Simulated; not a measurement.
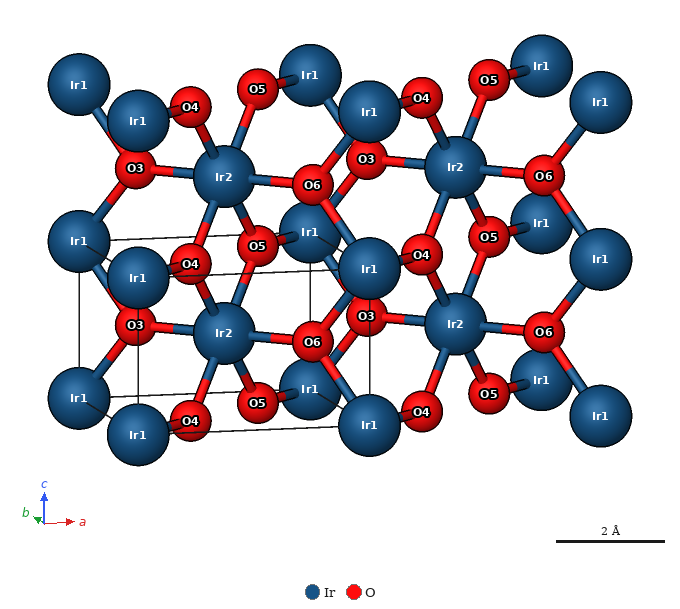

Fig. 1: The structure as given in the input (ball-and-stick view of the cell of the calculation, repeated 2 × 1 × 2, seen slightly off an axis; atoms are numbered from 1 in the order of the input). Near neighbours in the crystal (not all of them lie inside the picture): Ir has 6 O at 1.92 Å; O has 3 Ir at 1.92 Å.

## From IrO2 to MnO2

System: IrO2 (6 atoms in the cell).
Method of the first run: DFT LDA, scalar-relativistic, plane waves, PAW, spin-polarised.
System of the second run: MnO2 (P4₂/mnm, 6 atoms in the cell).

On the first run: The structure was made by swapping elements on the sites of another compound; it need not be a known phase. On the second run: The structure was made by swapping elements on the sites of another compound; it need not be a known phase. It belongs to a series of runs on one base structure; here: Hf -> Mn on all its sites. Text and figures count atoms from 1; the logs count them from 0 in places.

### Input file, the first run
```yaml
crystal:
  lattice:
    - [4.4447608138, 0.0, 0.0]
    - [0.0, 4.4447608138, 0.0]
    - [0.0, 0.0, 2.9568803687]
  atoms:
    - { symbol: Ir, position: [0.0, 0.0, 0.0], spin: 1.0 }
    - { symbol: Ir, position: [0.5, 0.5, 0.5], spin: 1.0 }
    - { symbol: O, position: [0.195107573, 0.804892427, 0.5] }
    - { symbol: O, position: [0.304892427, 0.304892427, 0.0] }
    - { symbol: O, position: [0.695107573, 0.695107573, 0.0] }
    - { symbol: O, position: [0.804892427, 0.195107573, 0.5] }
basis:
  ecutwfc: 420
kpoints:
  mp_grid: { grid: [4, 4, 6] }
hamiltonian:
  xc: lda
scf:
  occupations: { method: gaussian, width: 0.1 }
  lower_state_search: "off"
output:
  forces: true
  stress: true
  eigenvalues: true
  populations: true
magnetization:
  spin_polarized: true
```

Launched with:
```bash
dft run input.yaml --threads 1 --pin off --max-ram 2560MiB --backend cpu --events-out ev --progress --plain --runs-dir out
```

Hardware: 1 thread of Oxide Virtual Turin-like (Zen 5), 32 GiB of memory available, shared host.

### Output, shortened to warnings, some set-up lines, iterations and results (the first run)
```
WARN: the starting moments were not kept: the SCF closed with an absolute magnetisation of 6.0e-6 μB, where they sum to 2 μB in size (2 sites). That is at most 0.1 of that sum. Measured as dr2_m measures the in/out step, that magnetisation stands 9.0e-12 eV from none, at or under the dr2_threshold of 1.0e-7 eV: it is no larger than a step whose dr2_m would equal this threshold. The system may …
Basis set: ecut = 420 eV, 1145 PW (Γ)
Symmetry: 16 space group operations
k-points: 24 of 96
Initial density: superposition of atomic densities (chi_scale 0.1, normalization cell, long waves kept (reshape's long-wave potential 0.00 eV rms))
[...]
SCF iter   1: F=—  HF=-25543.098510 eV  |F-HF|=—  |Δ(HF+E_count)|=         —  Δρ=6.88e-2 (↑5.03e-2 ↓6.88e-2)  dr2=1.95e0  dr2_m=7.14e-1  M=0.451 μB ∫|m|=0.504 μB  β_m=0.30  …
SCF iter   2: F=—  HF=-25542.905669 eV  |F-HF|=—  |Δ(HF+E_count)|=   1.93e-1  Δρ=4.91e-2 (↑3.73e-2 ↓4.91e-2)  dr2=9.97e-1  dr2_m=3.87e-1  M=0.365 μB ∫|m|=0.405 μB  β_m=0.30  …
SCF iter   3: F=—  HF=-25542.691257 eV  |F-HF|=—  |Δ(HF+E_count)|=   2.14e-1  Δρ=2.25e-2 (↑2.25e-2 ↓1.89e-2)  dr2=7.93e-2  dr2_m=2.09e-1  M=0.298 μB ∫|m|=0.327 μB  β_m=0.30  …
SCF iter   4: F=—  HF=-25542.707158 eV  |F-HF|=—  |Δ(HF+E_count)|=   1.59e-2  Δρ=1.58e-2 (↑1.58e-2 ↓1.47e-2)  dr2=1.84e-2  dr2_m=1.18e-1  M=0.236 μB ∫|m|=0.258 μB  β_m=0.30  …
SCF iter   5: F=—  HF=-25542.720272 eV  |F-HF|=—  |Δ(HF+E_count)|=   1.31e-2  Δρ=1.17e-2 (↑1.17e-2 ↓1.13e-2)  dr2=8.70e-3  dr2_m=6.70e-2  M=0.190 μB ∫|m|=0.208 μB  β_m=0.30  …
[... 5 lines ...]
SCF iter  11: F=—  HF=-25542.740847 eV  |F-HF|=—  |Δ(HF+E_count)|=   9.93e-6  Δρ=2.69e-5 (↑2.69e-5 ↓1.65e-5)  dr2=3.10e-7  dr2_m=2.17e-7  M=-0.000 μB ∫|m|=0.000 μB  β_m=0.96  …
SCF iter  12: F=—  HF=-25542.740847 eV  |F-HF|=—  |Δ(HF+E_count)|=   9.03e-8  Δρ=1.07e-5 (↑1.02e-5 ↓1.07e-5)  dr2=2.09e-7  dr2_m=6.80e-10  M=-0.000 μB ∫|m|=0.000 μB  β_m=0.80 …
SCF iter  13: F=-25542.740847 eV  HF=-25542.740847 eV  |F-HF|=6.98e-9  |Δ(HF+E_count)|=   4.62e-8  Δρ=2.89e-6 (↑2.50e-6 ↓2.89e-6)  dr2=2.28e-8  dr2_m=7.10e-10  M=-0.000 μB …
SCF iter  14: F=-25542.740847 eV  HF=-25542.740847 eV  |F-HF|=1.82e-10  |Δ(HF+E_count)|=   3.02e-9  Δρ=6.00e-7 (↑4.85e-7 ↓6.00e-7)  dr2=7.55e-10  dr2_m=4.81e-11  M=-0.000 μB …
SCF 1 converged in 14 iterations: F = -25542.740847 eV  dr2 = 7.55e-10
SCF converged after 14 iterations
Magnetization: -0.0000 μB (29.0000 up, 29.0000 down)
Absolute magnetization: 0.0000 μB (∫|ρ↑−ρ↓|, with the PAW one-centre terms)
Spin contamination: 0.0000 ħ² per cell (⟨S²⟩ above its minimum at these occupations)
Per-site moments (μB) at R_I (Å): [(-2.5933079132915996e-7, 0.7905584468345507), (-2.593307913904083e-7, 0.7905584468345508), (-8.992484976013676e-7, 0.7905584468345508), (-8.992484976783229e-7, 0.7905584468345509), (-8.99248497696578e-7, 0.7905584468345507), (-8.992484976960556e-7, …
Free energy (F): -25542.740847 eV
Harris-Foulkes:  -25542.740847 eV  (|F-HF|=1.82e-10)
Internal energy: -25542.727577 eV  (E = F + TS)
E sigma→0 (E₀):  -25542.734212 eV
Entropy (-TS):   -0.013270 eV (-2.212 meV/atom)
Fermi energy:    16.316304 eV
--- Per-component energies (eV) ---
  E_band       = -381.201492
  E_kinetic    = 1956.157167
  E_local      = -4282.604860  (includes V_loc(G=0)·N_el)
  E_nonlocal   = 363.248231
  E_hartree    = 1589.610524
  E_xc         = -821.919105
  E_vxc        = -971.507929  (∫ρ·V_xc dr)
  E_paw        = -18497.444766  (= ΣΔE_a)
  E_vpaw       = -625.724521  (= ΣTr[D̂ρ^β])
  E_aug_tail   = 0.010236  (compensation charges beyond the density's cutoff)
  E_ewald      = -5850.995896
  E_core_change = 1.210890  (= ΣΔE_core)
  E_smearing   = -0.013270  (= −TS)
  E_closure    = -0.000000  (closes the sum)
  Σ components = -25542.740847   (vs F -25542.740847, Δ=0.00e0)
--- Forces (eV/Å), atoms counted from 1 ---
  atom   1  Ir     0.00000000    -0.00000000    -0.00000000
  atom   2  Ir     0.00000000    -0.00000000    -0.00000000
  atom   3  O      0.31311798    -0.31311798     0.00000000
  atom   4  O     -0.31311798    -0.31311798     0.00000000
  atom   5  O      0.31311798     0.31311798    -0.00000000
  atom   6  O     -0.31311798     0.31311798    -0.00000000
  max |Σ_I F_I| component: 5.55e-17 eV/Å
--- Stress (GPa, compression-positive) ---
       14.633384      -0.000000       0.000000
       -0.000000      14.633384      -0.000000
        0.000000      -0.000000      45.911906
  P = ⅓ Tr σ = 25.0596 GPa (250.596 kbar)
--- Löwdin populations: 6 sites ---
  site symbol       q [e]    m [muB]
     0     Ir     15.6084    -0.0000
     1     Ir     15.6084    -0.0000
     2      O      6.6316    -0.0000
     3      O      6.6316    -0.0000
     4      O      6.6316    -0.0000
     5      O      6.6316    -0.0000
  spilling = 0.004430 (of n_electrons = 58.000000)
```

The input of the second run differs as follows (lines with − go, lines with + come):
```diff
-    - [4.4447608138, 0.0, 0.0]
-    - [0.0, 4.4447608138, 0.0]
-    - [0.0, 0.0, 2.9568803687]
+    - [4.4243133602, 0.0, 0.0]
+    - [0.0, 4.4243133602, 0.0]
+    - [0.0, 0.0, 2.9432776853]
-    - { symbol: Ir, position: [0.0, 0.0, 0.0], spin: 1.0 }
-    - { symbol: Ir, position: [0.5, 0.5, 0.5], spin: 1.0 }
+    - { symbol: Mn, position: [0.0, 0.0, 0.0], spin: 4.0 }
+    - { symbol: Mn, position: [0.5, 0.5, 0.5], spin: 4.0 }
```

How does the second run compare with the first run?

The total energies belong to different systems, so their difference says nothing on which is more stable or more accurate. The net moment of the cell goes from 0.00 to 5.96 μB. The pressure goes from 25.06 to −19.17 GPa. The largest force goes from 0.443 to 0.299 eV/Å. The volume per atom goes from 9.74 to 9.60 Å³. The SCF takes 13 iterations against 14.

### Output, shortened to warnings, some set-up lines, iterations and results (the second run)
```
Basis set: ecut = 420 eV, 1145 PW (Γ)
Symmetry: 16 space group operations
k-points: 24 of 96
Initial density: superposition of atomic densities (chi_scale 0.1, normalization cell, long waves kept (reshape's long-wave potential 0.00 eV rms))
[...]
SCF iter   1: F=—  HF=-9906.640477 eV  |F-HF|=—  |Δ(HF+E_count)|=         —  Δρ=2.72e-1 (↑1.08e-1 ↓2.72e-1)  dr2=7.17e1  dr2_m=6.07e0  M=3.800 μB ∫|m|=4.242 μB  β_m=0.30  …
SCF iter   2: F=—  HF=-9905.319619 eV  |F-HF|=—  |Δ(HF+E_count)|=    1.32e0  Δρ=1.48e-1 (↑1.48e-1 ↓7.28e-2)  dr2=1.78e1  dr2_m=1.67e0  M=6.000 μB ∫|m|=6.359 μB  β_m=0.30  …
SCF iter   3: F=—  HF=-9903.037120 eV  |F-HF|=—  |Δ(HF+E_count)|=    2.28e0  Δρ=8.33e-2 (↑8.33e-2 ↓3.38e-2)  dr2=3.11e0  dr2_m=1.05e0  M=6.000 μB ∫|m|=6.439 μB  β_m=0.30  …
SCF iter   4: F=—  HF=-9902.919675 eV  |F-HF|=—  |Δ(HF+E_count)|=   1.17e-1  Δρ=3.54e-2 (↑3.54e-2 ↓3.45e-2)  dr2=3.02e-1  dr2_m=5.11e-1  M=6.000 μB ∫|m|=6.391 μB  β_m=0.37  …
SCF iter   5: F=—  HF=-9903.047619 eV  |F-HF|=—  |Δ(HF+E_count)|=   1.28e-1  Δρ=3.09e-2 (↑3.09e-2 ↓1.83e-2)  dr2=1.95e-1  dr2_m=2.54e-1  M=6.000 μB ∫|m|=6.332 μB  β_m=0.65  …
SCF iter   6: F=—  HF=-9903.157394 eV  |F-HF|=—  |Δ(HF+E_count)|=   1.10e-1  Δρ=6.11e-3 (↑3.88e-3 ↓6.11e-3)  dr2=1.62e-2  dr2_m=1.07e-2  M=5.966 μB ∫|m|=6.162 μB  β_m=0.84  …
SCF iter   7: F=—  HF=-9903.158774 eV  |F-HF|=—  |Δ(HF+E_count)|=   1.38e-3  Δρ=1.73e-3 (↑1.25e-3 ↓1.73e-3)  dr2=4.92e-3  dr2_m=1.57e-4  M=5.950 μB ∫|m|=6.106 μB  β_m=0.92  …
SCF iter   8: F=—  HF=-9903.158443 eV  |F-HF|=—  |Δ(HF+E_count)|=   3.31e-4  Δρ=9.17e-4 (↑9.17e-4 ↓3.15e-4)  dr2=8.13e-4  dr2_m=6.49e-5  M=5.955 μB ∫|m|=6.107 μB  β_m=0.88  …
SCF iter   9: F=—  HF=-9903.158329 eV  |F-HF|=—  |Δ(HF+E_count)|=   1.14e-4  Δρ=3.46e-4 (↑1.61e-4 ↓3.46e-4)  dr2=9.59e-5  dr2_m=1.55e-5  M=5.958 μB ∫|m|=6.111 μB  β_m=0.94  …
SCF iter  10: F=—  HF=-9903.158332 eV  |F-HF|=—  |Δ(HF+E_count)|=   2.95e-6  Δρ=8.42e-5 (↑5.82e-5 ↓8.42e-5)  dr2=7.50e-6  dr2_m=1.03e-6  M=5.959 μB ∫|m|=6.112 μB  β_m=0.97  …
SCF iter  11: F=—  HF=-9903.158332 eV  |F-HF|=—  |Δ(HF+E_count)|=   1.69e-7  Δρ=4.65e-5 (↑2.40e-5 ↓4.65e-5)  dr2=2.26e-6  dr2_m=1.69e-7  M=5.959 μB ∫|m|=6.113 μB  β_m=0.98  …
SCF iter  12: F=—  HF=-9903.158331 eV  |F-HF|=—  |Δ(HF+E_count)|=   1.76e-7  Δρ=1.09e-5 (↑1.09e-5 ↓1.09e-5)  dr2=2.36e-7  dr2_m=3.42e-9  M=5.959 μB ∫|m|=6.113 μB  β_m=0.97  …
SCF iter  13: F=-9903.158331 eV  HF=-9903.158331 eV  |F-HF|=4.62e-8  |Δ(HF+E_count)|=   1.94e-8  Δρ=5.84e-6 (↑3.96e-6 ↓5.84e-6)  dr2=4.81e-8  dr2_m=7.26e-10  M=5.959 μB …
SCF 1 converged in 13 iterations: F = -9903.158331 eV  dr2 = 4.81e-8
SCF converged after 13 iterations
Magnetization: 5.9593 μB (29.9797 up, 24.0203 down)
Absolute magnetization: 6.1354 μB (∫|ρ↑−ρ↓|, with the PAW one-centre terms)
Spin contamination: 0.0735 ħ² per cell (⟨S²⟩ above its minimum at these occupations)
Per-site moments (μB) at R_I (Å): [(2.399079324959774, 0.7869216016055457), (2.399079324959776, 0.7869216016055457), (0.08696471740832327, 0.7869216016055457), (0.08696471740832312, 0.7869216016055457), (0.08696471740832315, 0.7869216016055457), (0.08696471740832329, 0.7869216016055457)]
Free energy (F): -9903.158331 eV
Harris-Foulkes:  -9903.158331 eV  (|F-HF|=4.62e-8)
Internal energy: -9903.149240 eV  (E = F + TS)
E sigma→0 (E₀):  -9903.153786 eV
Entropy (-TS):   -0.009091 eV (-1.515 meV/atom)
Fermi energy:    9.967491 eV
--- Per-component energies (eV) ---
  E_band       = -621.019821
  E_kinetic    = 1289.542073
  E_local      = -5535.594451  (includes V_loc(G=0)·N_el)
  E_nonlocal   = 681.277827
  E_hartree    = 2162.589870
  E_xc         = -512.334120
  E_vxc        = -658.976056  (∫ρ·V_xc dr)
  E_paw        = -3061.086688  (= ΣΔE_a)
  E_vpaw       = -722.468556  (= ΣTr[D̂ρ^β])
  E_aug_tail   = 0.009947  (compensation charges beyond the density's cutoff)
  E_ewald      = -4928.709290
  E_core_change = 1.155592  (= ΣΔE_core)
  E_smearing   = -0.009091  (= −TS)
  E_closure    = 0.000000  (closes the sum)
  Σ components = -9903.158331   (vs F -9903.158331, Δ=0.00e0)
--- Forces (eV/Å), atoms counted from 1 ---
  atom   1  Mn     0.00000000    -0.00000000     0.00000000
  atom   2  Mn     0.00000000     0.00000000     0.00000000
  atom   3  O     -0.21167611     0.21167611     0.00000000
  atom   4  O      0.21167611     0.21167611     0.00000000
  atom   5  O     -0.21167611    -0.21167611     0.00000000
  atom   6  O      0.21167611    -0.21167611     0.00000000
  max |Σ_I F_I| component: 8.33e-17 eV/Å
--- Stress (GPa, compression-positive) ---
      -15.618317       0.000000       0.000000
        0.000000     -15.618317       0.000000
        0.000000       0.000000     -26.269977
  P = ⅓ Tr σ = -19.1689 GPa (-191.689 kbar)
--- Löwdin populations: 6 sites ---
  site symbol       q [e]    m [muB]
     0     Mn     13.6630     2.7060
     1     Mn     13.6630     2.7060
     2      O      6.6172     0.1267
     3      O      6.6172     0.1267
     4      O      6.6172     0.1267
     5      O      6.6172     0.1267
  spilling = 0.003803 (of n_electrons = 54.000000)
```

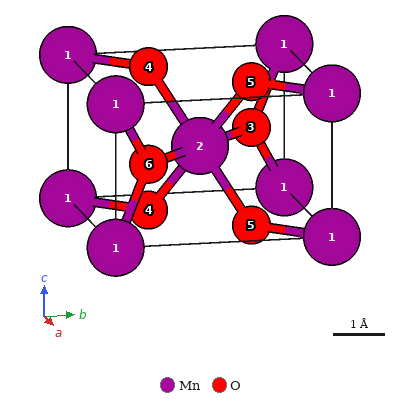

Fig. 2: The input structure of the second run (ball-and-stick view of the cell of the calculation, seen slightly off an axis; atoms are numbered from 1 in the order of the input).

### The two runs side by side

| quantity | the first run | the second run |
| --- | --- | --- |
| outcome | converged | converged |
| free energy per atom (eV) | −4257.1235 | −1650.5264 |
| energy per atom, smearing taken to zero (eV) | −4257.1224 | −1650.5256 |
| gap on the mesh (eV) | 0.00 | 0.00 |
| net moment of the cell (μB) | 0.00 | 5.96 |
| absolute moment of the cell (μB) | 0.00 | 6.14 |
| pressure (GPa) | 25.06 | −19.17 |
| volume per atom (Å³) | 9.74 | 9.60 |
| largest force (eV/Å) | 0.443 | 0.299 |
| SCF iterations | 14 | 13 |
| irreducible k-points | 24 | 24 |
| plane waves at Γ | 1145 | 1145 |
| wall time (shared host) | 11 s | 11 s |

For the first run: Warnings: starting moments were lost or changed. Spin–orbit coupling is left out, which matters for Ir. For the second run: The cell is under a tension of 19.2 GPa at this level, so it is not at its volume of zero pressure.
